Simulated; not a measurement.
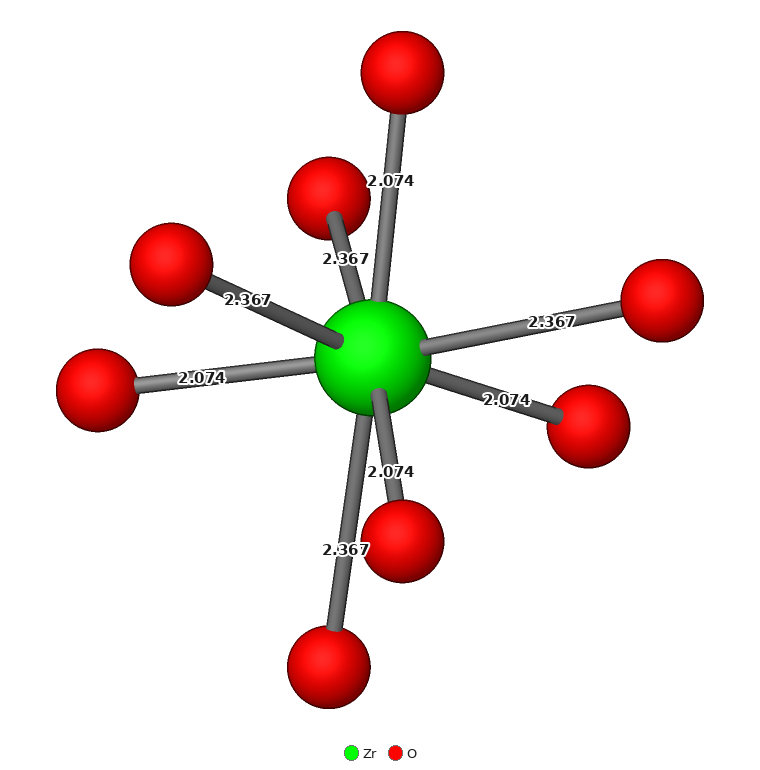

The surroundings of site Zr1 (at 0.000, 0.000, 0.000) in ZrO₂ (P4_2/nmc, No. 137), with bond lengths in Å.

The cell is taken from the end point of a relaxation with DFT, PBEsol, plane waves, PAW.

```
Zr O
1.0
     3.58452    0.00000    0.00000
     0.00000    3.58452    0.00000
     0.00000    0.00000    5.17729
Zr O
2 4
Cartesian
  0.0000 0.0000 0.0000
  1.7923 1.7923 2.5886
  0.0000 1.7923 1.5456
  0.0000 1.7923 4.1343
  1.7923 0.0000 3.6317
  1.7923 0.0000 1.0430
```

Bond valence s = exp((R0 − d)/b), R0 fitted to published crystal structures with b = 0.37 Å; R0 in Å: Zr4+–O 1.933.

Calculate the bond-valence sum of Zr1 from the bonds drawn.

Answer. 4 × 0.683 + 4 × 0.309 = 3.97 v.u., against a formal valence of 4: a close match.

And over the whole structure?

Answer.
```csv
site,"x, y, z",formal valence,bond-valence sum,difference
Zr1,"0.000, 0.000, 0.000",+4,4.02,0.02
O1,"0.000, 0.500, 0.299",−2,2.01,0.01
```

These sums include all anions within 5 Å. The global instability index (root mean square of the differences over all atoms) is 0.02 v.u.: little strain.

Time and hardware: a run of the PBEsol relaxation behind this (6 atoms in its input) took 15 s of wall time on 2 threads of Intel Xeon Platinum 8488C (Sapphire Rapids), with a peak memory of 0.45 GiB. The host was shared, and the program was a development build.
